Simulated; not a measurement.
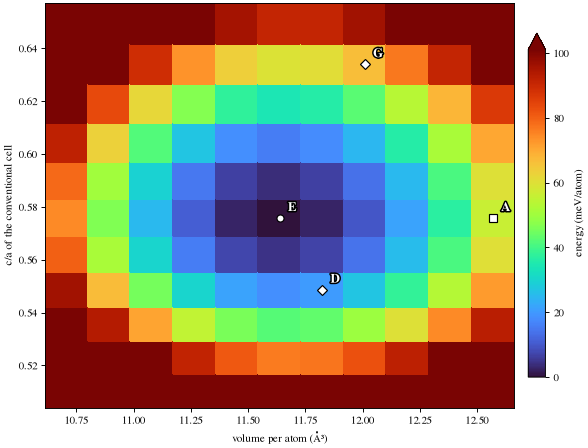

TaO₂ (P4_2/mnm, No. 136; 6 atoms in the cell). The energy is mapped over volume and the cell's shape. The first coordinate is: volume per atom; the second: c/a of the conventional cell. Nothing is relaxed (fractional coordinates fixed). The scan uses an 11 × 11 grid. Points are written as (first, second). All energies are given in meV/atom relative to the lowest grid point. The calculation used an electronic-structure code, DFT PBEsol, scalar-relativistic, plane waves, PAW. Settings: cutoff 520 eV, k-mesh 10×10×16 in the order of the run's cell vectors, gaussian smearing 0.15 eV, no spin polarisation.

The picture shows one coloured cell a grid point, one colour for all values above the top of the scale, lettered points.

**Rank the lettered points by energy, lowest first.**

E (0 meV/atom), D (20 meV/atom), A (56 meV/atom), G (66 meV/atom).

**What kind of point is each of D, E, G: minimum, saddle, maximum or slope?**

D: on a slope; E: minimum; G: on a slope. (In these two coordinates alone; a stationary point may lie a little off the grid point.)

PAW datasets: the set soft_1.

A run of the calculation behind this (6 atoms in its input) took 19 min (wall time) on 4 threads of Arm Neoverse V1. Launch command: `dft run input.yaml --threads 4 --pin off --max-ram 8192MiB --backend cpu --events-out ev --progress --plain --runs-dir out`. The host was shared, and the program was a development build.
